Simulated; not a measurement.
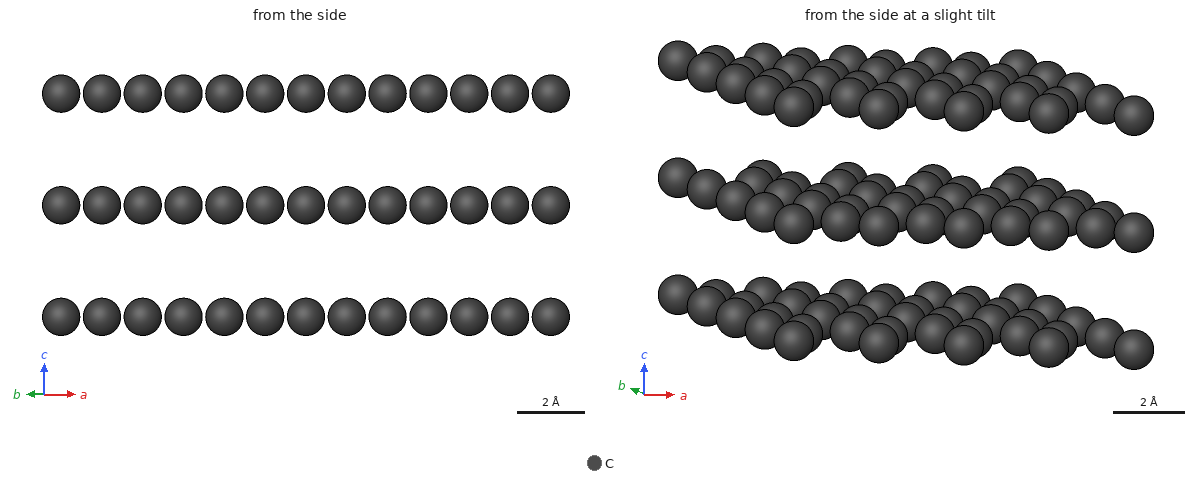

A spheres-only picture of a periodic slab, seen from the side and from the side at a slight tilt. The surface normal points up in side views; the vacuum is left out. 4×4 cells are drawn in the plane, with atoms at the edges repeated.

The cell holds 6 C. The slab was cut from bulk C (P6_3/mmc).

Question: How far apart are the outermost atoms along the normal?

Answer: About 7 Å from the lowest to the highest atom.

Question: Give the sequence of planes from the top.

Answer: Three planes: C / C / C.

Question: Name the surface by its Miller indices.

Answer: (0 0 1).

Starting structure: a structure as deposited in the Crystallography Open Database, from which, or from its relaxed cell, a slab was cut. The atoms were relaxed in a fixed cell with the program, DFT PBE+D3(BJ), scalar-relativistic, plane waves, PAW, but for two held in place.

Timing: a run of the PBE+D3(BJ) relaxation behind this (6 atoms in its input) took 7.1 s (wall time) on one thread of AMD EPYC 7R43 (Zen 3), with a peak memory of 0.38 GiB. The host was shared with other jobs. The program was a development build.
